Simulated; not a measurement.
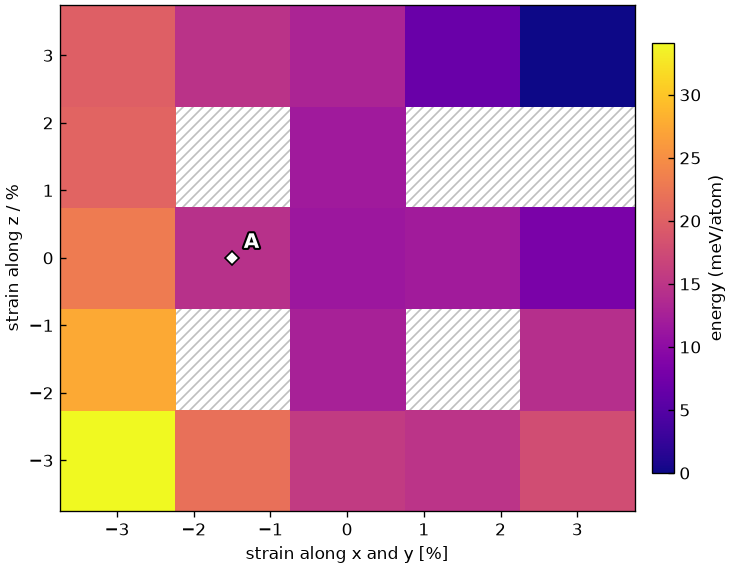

TlBr (Pm-3m, No. 221; 2 atoms in the cell). The cell is strained homogeneously, by one strain along x and y and another along z, with fractional coordinates fixed (x, y and z along the cube axes). The first coordinate is: strain along x and y; the second: strain along z. The scan uses a 5 × 5 grid. At 5 points there is no value. Points are written as (first, second). Energies: meV/atom, counted from the lowest grid point. The D3 coefficients switch with the coordination numbers inside this range, which puts artificial structure into the map. The reference cell is the one listed in the database, not relaxed at this level. Level of theory: DFT PBE+D3(BJ), scalar-relativistic, plane waves, PAW. Settings: cutoff 420 eV, k-mesh 8×8×8, gaussian smearing 0.05 eV, no spin polarisation.

The picture shows one coloured cell a grid point, hatched blanks where no value was computed, the point A.

### Which way does the force act at A, and how strong is it?

A, at (−1.5 %, 0.0 %), is not a stationary point. The computed force is 3.7 meV/atom for each 1 % towards larger values of strain along x and y and 1.1 meV/atom for each 1 % towards larger values of strain along z.
